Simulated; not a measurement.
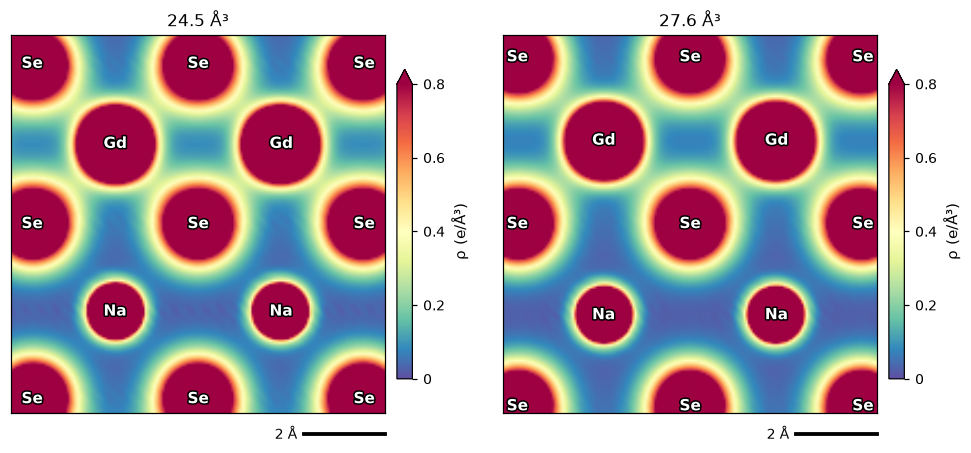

NaGdSe$_{2}$. The valence charge density (pseudo) of cells scaled evenly to different volumes (given per atom above each panel), on the (011) plane of each (indices in the axes of the cell below), at one length scale and on one colour scale.

A structure from a database of computed crystals, not necessarily the ambient phase; spin-polarised.

Method: Kohn-Sham DFT of a periodic cell, PBE, built-in PAW.

The largest cell:

```cif
data_structure
_symmetry_space_group_name_H-M 'P 1'
_symmetry_Int_Tables_number 1
_cell_length_a 4.2525
_cell_length_b 7.4633
_cell_length_c 4.2525
_cell_angle_alpha 106.553
_cell_angle_beta 60.000
_cell_angle_gamma 106.553
_cell_volume 110.38
loop_
_atom_site_label
_atom_site_type_symbol
_atom_site_fract_x
_atom_site_fract_y
_atom_site_fract_z
_atom_site_occupancy
Gd1 Gd 0.00000 0.00000 0.00000 1
Se1 Se 0.25547 0.76640 0.25547 1
Se2 Se 0.74453 0.23360 0.74453 1
Na1 Na 0.50000 0.50000 0.50000 1
```

| volume (Å³/atom) | Gd–Se contact in the plane (Å) | ρ at its midpoint (e/Å³) | pressure (GPa) | gap on the mesh (eV) | largest moment (μB) | 
| --- | --- | --- | --- | --- | --- |
| 24.47 | 2.840 | 0.302 | 4.5 | 1.40 | 6.90 | 
| 26.55 | 2.918 | ? | ? | ? | ? | 
| 27.59 | 2.956 | 0.252 | −1.9 | 1.18 | 6.92 | 

Estimate the missing row, and compare with the calculation.

Over the known rows ln ρ falls by 1.56 per Å of Gd–Se distance (the line through the two), which gives 0.267 e/Å³ at 2.918 Å; the calculation gives 0.266 e/Å³. For the pressure, a straight line in volume between the neighbouring rows gives 0.2 GPa; the calculation gives −0.2, lower because pressure rises ever faster on compression. For the gap on the mesh, a straight line in volume between the neighbouring rows gives 1.25 eV; the calculation gives 1.26. For the largest moment, a straight line in volume between the neighbouring rows gives 6.91 μB; the calculation gives 6.91.

Cost: 3 timed runs behind this (PBE single point; inputs of 4 atoms) took 28 to 40 s of wall time each, on one thread of Intel Xeon at 2.3 GHz. Launch command: `dft run input.yaml --threads 1 --pin off --max-ram 3584MiB --backend cpu --events-out ev --progress --plain --runs-dir out`. The hosts were shared with other jobs. The program was a development build.
